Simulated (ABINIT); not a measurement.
## Hubbard response calculation, with input and output: SrVO₃ (part 4 of 4)

The same run, continued: SrVO₃ (Pm-3m, 5 atoms in the cell); Kohn-Sham DFT of a periodic cell, LDA, DFT+U, JTH PAW LDA v2.0, spin-polarised (ABINIT 10.8.3); cutoff 625.86 eV, 4×4×4 k-mesh, fermi-dirac of 0.05 eV, collinear spins. The structure derives from an entry of the Crystallography Open Database.

Geometry of the input (Å; fractional positions):
```
3.8409  0.0000  0.0000
0.0000  3.8409  0.0000
0.0000  0.0000  3.8409
V  0.0000  0.0000  0.0000
Sr 0.5000  0.5000  0.5000
O  0.0000  0.0000  0.5000
O  0.0000  0.5000  0.0000
O  0.5000  0.0000  0.0000
```

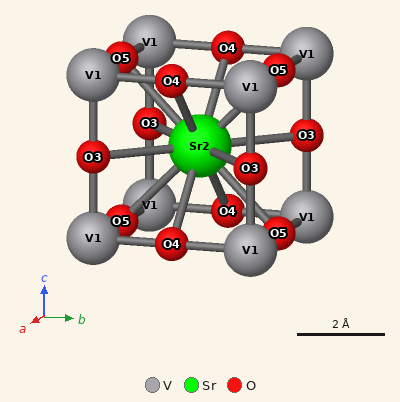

*The structure (ball-and-stick view of the cell of the calculation, seen slightly off an axis; atoms are numbered from 1 in the order of the input). An atom can appear more than once, as a periodic image.*

### What the program printed, continued
```
 Mean square residual over all n,k,spin=   50.510E-09; max=  88.332E-06
 reduced coordinates (array xred) for    5 atoms
       0.000000000000      0.000000000000      0.000000000000
       0.500000000000      0.500000000000      0.500000000000
       0.000000000000      0.000000000000      0.500000000000
       0.000000000000      0.500000000000      0.000000000000
       0.500000000000      0.000000000000      0.000000000000
 rms dE/dt=  1.7068E-08; max dE/dt=  1.8921E-08; dE/dt below (all hartree)
    1       0.000000018921      0.000000006836      0.000000016893
    2       0.000000015827     -0.000000051389      0.000000002864
    3      -0.000000002935      0.000000006584     -0.000000005613
    4       0.000000013112     -0.000000002562      0.000000008735
    5      -0.000000017175     -0.000000011396      0.000000004136

 cartesian coordinates (angstrom) at end:
    1      0.00000000000000     0.00000000000000     0.00000000000000
    2      1.92044999870373     1.92044999870373     1.92044999870373
    3      0.00000000000000     0.00000000000000     1.92044999870373
    4      0.00000000000000     1.92044999870373     0.00000000000000
    5      1.92044999870373     0.00000000000000     0.00000000000000

 cartesian forces (hartree/bohr) at end:
    1     -0.00000000184219    -0.00000000237267    -0.00000000158303
    2     -0.00000000141592     0.00000000564920     0.00000000034983
    3      0.00000000116897    -0.00000000233799     0.00000000151772
    4     -0.00000000104184    -0.00000000107782    -0.00000000045907
    5      0.00000000313096     0.00000000013928     0.00000000017455
 frms,max,avg= 2.1137127E-09 5.6492041E-09  -7.647E-10  1.431E-09 -7.444E-10 h/b

 cartesian forces (eV/Angstrom) at end:
    1     -0.00000009472903    -0.00000012200746    -0.00000008140242
    2     -0.00000007280928     0.00000029049375     0.00000001798894
    3      0.00000006011102    -0.00000012022431     0.00000007804426
    4     -0.00000005357339    -0.00000005542399    -0.00000002360644
    5      0.00000016100067     0.00000000716200     0.00000000897566
 frms,max,avg= 1.0869148E-07 2.9049375E-07  -3.932E-08  7.358E-08 -3.828E-08 e/A
 length scales=  1.000000000000  1.000000000000  1.000000000000 bohr
              =  0.529177210544  0.529177210544  0.529177210544 angstroms
 Fermi (or HOMO) energy (hartree) =   0.29618   Average Vxc (hartree)=  -0.43932
 Magnetization (Bohr magneton)=  6.23140332E-01
 Total spin up =  2.08115702E+01   Total spin down =  2.01884298E+01
 Eigenvalues (hartree) for nkpt=  36  k points, SPIN UP:
 kpt#   1, nband= 26, wtk=  0.01563, kpt=  0.0000  0.0000  0.0000 (reduced coord)
  -2.11474   -1.16499   -1.16499   -1.16499   -0.96487   -0.42132   -0.37530   -0.37530
  -0.30519   -0.30519   -0.30519    0.10311    0.10311    0.10311    0.17501    0.17501
   0.17501    0.20661    0.20661    0.20661    0.24931    0.24931    0.24931    0.33610
   0.33610    0.42065
      occupation numbers for kpt#   1
   1.00000    1.00000    1.00000    1.00000    1.00000    1.00000    1.00000    1.00000
   1.00000    1.00000    1.00000    1.00000    1.00000    1.00000    1.00000    1.00000
   1.00000    1.00000    1.00000    1.00000    1.00000    1.00000    1.00000    0.00000
   0.00000    0.00000
 prteigrs : prtvol=0 or 1, do not print more k-points.

 Eigenvalues (hartree) for nkpt=  36  k points, SPIN DOWN:
 kpt#   1, nband= 26, wtk=  0.01563, kpt=  0.0000  0.0000  0.0000 (reduced coord)
  -2.09429   -1.14525   -1.14525   -1.14525   -0.96487   -0.41975   -0.37380   -0.37380
  -0.30513   -0.30513   -0.30513    0.10518    0.10518    0.10518    0.17640    0.17640
   0.17640    0.20781    0.20781    0.20781    0.26780    0.26780    0.26780    0.34948
   0.34948    0.42080
      occupation numbers for kpt#   1
   1.00000    1.00000    1.00000    1.00000    1.00000    1.00000    1.00000    1.00000
   1.00000    1.00000    1.00000    1.00000    1.00000    1.00000    1.00000    1.00000
   1.00000    1.00000    1.00000    1.00000    1.00000    1.00000    1.00000    0.00000
   0.00000    0.00000
 prteigrs : prtvol=0 or 1, do not print more k-points.

--- !EnergyTerms
iteration_state     : {dtset: 3, }
comment             : Components of total free energy in Hartree
kinetic             :  4.18883056362883E+01
hartree             :  3.45026785772001E+01
xc                  : -1.93984629176345E+01
Ewald energy        : -1.14255738979003E+02
psp_core            :  6.30661509644443E+00
local_psp           : -1.10402014111547E+02
PAW spherical_terms :  9.28617341080315E+00
internal            : -1.52072443287449E+02
'-kT*entropy'       : -6.31150079291629E-04
total_energy        : -1.52073074437528E+02
total_energy_eV     : -4.13811916613339E+03
...

--- !EnergyTermsDC
iteration_state     : {dtset: 3, }
comment             : '"Double-counting" decomposition of free energy'
band_energy         : -1.46634915961563E+01
Ewald energy        : -1.14255738979003E+02
psp_core            :  6.30661509644443E+00
xc_dc               : -3.07836019126872E+01
PAW spherical_terms :  1.33314022356613E+00
internal            : -1.52063077167836E+02
'-kT*entropy'       : -6.31150079291629E-04
total_energy_dc     : -1.52063708317915E+02
total_energy_dc_eV  : -4.13786430103499E+03
...

--- !EnergyTermsWithPAWCore
iteration_state     : {dtset: 3, }
comment             : 'Components of total free energy, including PAW core contributions'
Total energy        : -4.34803536839767E+03
Total energy DC     : -4.34802600227806E+03
Total energy (eV)   : -1.18316069820655E+05
Total energy DC (eV): -1.18315814955557E+05
...

 Cartesian components of stress tensor (hartree/bohr^3)
  sigma(1 1)=  3.11027893E-04  sigma(3 2)=  2.36947418E-11
  sigma(2 2)=  3.11027852E-04  sigma(3 1)= -2.46494449E-11
  sigma(3 3)=  3.11027894E-04  sigma(2 1)= -4.78426577E-11

-Cartesian components of stress tensor (GPa)         [Pressure= -9.1508E+00 GPa]
- sigma(1 1)=  9.15075655E+00  sigma(3 2)=  6.97123372E-07
- sigma(2 2)=  9.15075534E+00  sigma(3 1)= -7.25211707E-07
- sigma(3 3)=  9.15075658E+00  sigma(2 1)= -1.40757959E-06

== END DATASET(S) ==============================================================
================================================================================

 -outvars: echo values of variables after computation  --------
            acell      1.0000000000E+00  1.0000000000E+00  1.0000000000E+00 Bohr
           etotal1    -1.5208251726E+02
           etotal2    -1.5206839744E+02
           etotal3    -1.5206370832E+02
            fcart1     1.3870946490E-09 -2.5573314928E-09  6.6826282978E-10
                      -7.1032398096E-09  5.9128186090E-09 -1.2060940067E-09
                       3.2693680446E-09 -2.5942947265E-09 -9.7652773434E-11
                       6.7623402530E-10 -9.2478456876E-10  1.2076605989E-09
                       1.7705430908E-09  1.6359217911E-10 -5.7217664847E-10
            fcart2     1.2663501497E-09 -1.4333952578E-09  6.0834037999E-11
                      -1.0582932895E-09  3.8777065577E-09 -1.2934942891E-09
                       9.2276554828E-10 -1.2524325962E-09 -4.9124286689E-10
                      -9.4162148476E-10 -5.5130470235E-10  1.8830592553E-09
                      -1.8920092370E-10 -6.4057400123E-10 -1.5915613733E-10
            fcart3    -1.8421863007E-09 -2.3726672720E-09 -1.5830250691E-09
                      -1.4159151225E-09  5.6492040578E-09  3.4982919413E-10
                       1.1689733079E-09 -2.3379905179E-09  1.5177192492E-09
                      -1.0418364930E-09 -1.0778249522E-09 -4.5907210746E-10
                       3.1309646083E-09  1.3927868426E-10  1.7454873322E-10
            rprim      7.2582490721E+00  0.0000000000E+00  0.0000000000E+00
                       0.0000000000E+00  7.2582490721E+00  0.0000000000E+00
                       0.0000000000E+00  0.0000000000E+00  7.2582490721E+00
           strten1     3.2370907217E-04  3.2370909592E-04  3.2370908590E-04
                       6.4813421609E-12 -2.0428716114E-12  9.4711501154E-13
           strten2     3.1419703837E-04  3.1419713176E-04  3.1419710086E-04
                      -3.1188940077E-12  1.9296748257E-11  5.1463571512E-11
           strten3     3.1102789327E-04  3.1102785214E-04  3.1102789422E-04
                       2.3694741795E-11 -2.4649444919E-11 -4.7842657698E-11
           xangst      0.0000000000E+00  0.0000000000E+00  0.0000000000E+00
                       1.9204499987E+00  1.9204499987E+00  1.9204499987E+00
                       0.0000000000E+00  0.0000000000E+00  1.9204499987E+00
                       0.0000000000E+00  1.9204499987E+00  0.0000000000E+00
                       1.9204499987E+00  0.0000000000E+00  0.0000000000E+00
             xred      0.0000000000E+00  0.0000000000E+00  0.0000000000E+00
                       5.0000000000E-01  5.0000000000E-01  5.0000000000E-01
                       0.0000000000E+00  0.0000000000E+00  5.0000000000E-01
                       0.0000000000E+00  5.0000000000E-01  0.0000000000E+00
                       5.0000000000E-01  0.0000000000E+00  0.0000000000E+00
 Calculation completed.
```

Timing: a run of the ABINIT calculation behind this (5 atoms in its input) took 8.5 min of wall time on one thread of Arm Neoverse V1. The host was shared with other jobs, which can slow a run.
